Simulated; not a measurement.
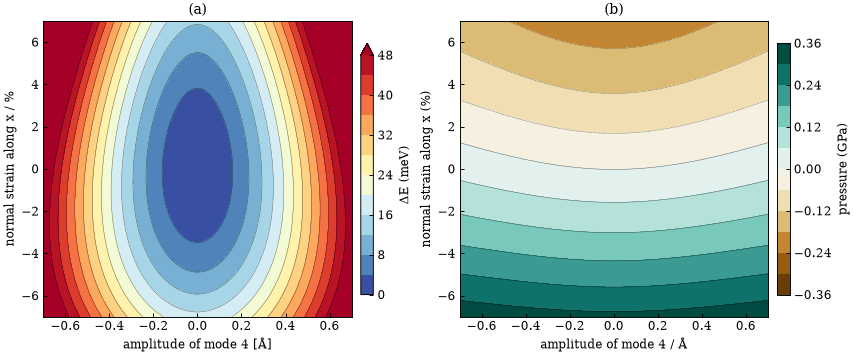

K (P6_3/mmc, No. 194; 2 atoms in the cell). 
- The energy is mapped over a normal mode and a strain (zone-centre modes of the 2-atom cell of this scan) (x along [1 0 0], y along [1 2 0], z along [0 0 1] of the conventional cell).
- First axis: amplitude of mode 4 (32 cm⁻¹), largest displacement in the unstrained cell. Second axis: normal strain along x.
- Nothing is relaxed (the pattern is fixed in fractional coordinates).
- The grid has 5 × 5 points; 15 points were computed and 10 follow by symmetry.
- Points are written as (first, second).
- Energies: meV per cell, counted from the lowest grid point.
- All numbers below come from an electronic-structure code, DFT PBEsol, scalar-relativistic, plane waves, PAW. Settings: cutoff 420 eV, k-mesh 12×12×6 in the order of the run's cell vectors, gaussian smearing 0.15 eV, no spin polarisation.

Panel (a) is the energy; panel (b) is the computed pressure, in GPa.

The picture shows filled contours, one colour for all values above the top of the scale. Between grid points the surface is interpolated.

How does the pressure vary over the map, and what is it at the lowest grid point?

Answer. It runs from −0.21 GPa at (0.00 Å, 7.0 %) to 0.34 GPa at (−0.70 Å, −7.0 %). At the lowest grid point, (0.00 Å, 0.0 %), it is 0.00 GPa.

Cost: the run behind this (2 atoms in its input) took 4.6 min of wall time on one thread of Arm Neoverse V2. Command: `dft run input.yaml --threads 1 --pin off --max-ram 2048MiB --backend cpu --events-out ev --progress --plain --runs-dir out`. The host was shared, so the time is rough. The program was a development build.
